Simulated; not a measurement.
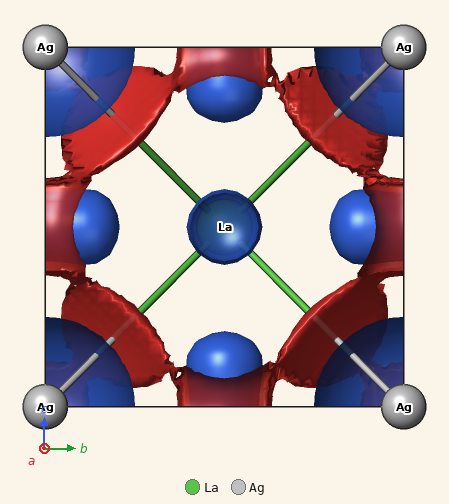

The picture shows: LaAg. Density of the crystal less the sum of free-atom densities: red surfaces at +0.02 and blue ones at −0.02 e/Å³, in the conventional cell seen along the a axis (the regions close to the nuclei are left out). Cores are masked to 1.0 Å (La) and 0.9 Å (Ag).

Space group P4/mmm. The cell comes from a database of computed structures, not from a measurement.

All numbers below come from an electronic-structure code, DFT PBE, scalar-relativistic, plane waves, PAW.

In a PAW calculation such maps are meaningful between the atoms, not at the nuclei.

```
La Ag
1.0
     3.80799    0.00000    0.00000
     0.00000    3.80799    0.00000
     0.00000    0.00000    3.81828
La Ag
1 1
Cartesian
  1.9040 1.9040 1.9091
  0.0000 0.0000 0.0000
```

Where does charge go when the atoms form this crystal?

Ag–La (3.30 Å): Δρ is +0.019 e/Å³ at the midpoint. Over the whole cell, outside the masked cores, the largest gain, 0.02 e/Å³, lies 1.4 Å from a silver nucleus and 1.9 Å from a lanthanum one, and the largest loss, 0.03 e/Å³, lies 1.4 Å from a lanthanum nucleus. The rearranged charge, half the integral of |Δρ|, is about 0.22 e an atom. Bader charges: La +1.21 and Ag −1.21 e. Among metals such charges hang on how the charge between the atoms is shared out.

The run behind this (2 atoms in its input) took 25 s on one thread of Arm Neoverse N1, with a peak memory of 0.4 GiB. Launch command: `dft run input.yaml --threads 1 --pin off --max-ram 2560MiB --backend cpu --events-out ev --progress --plain --runs-dir out`. The host was shared, so the time is rough. The program was a development build.
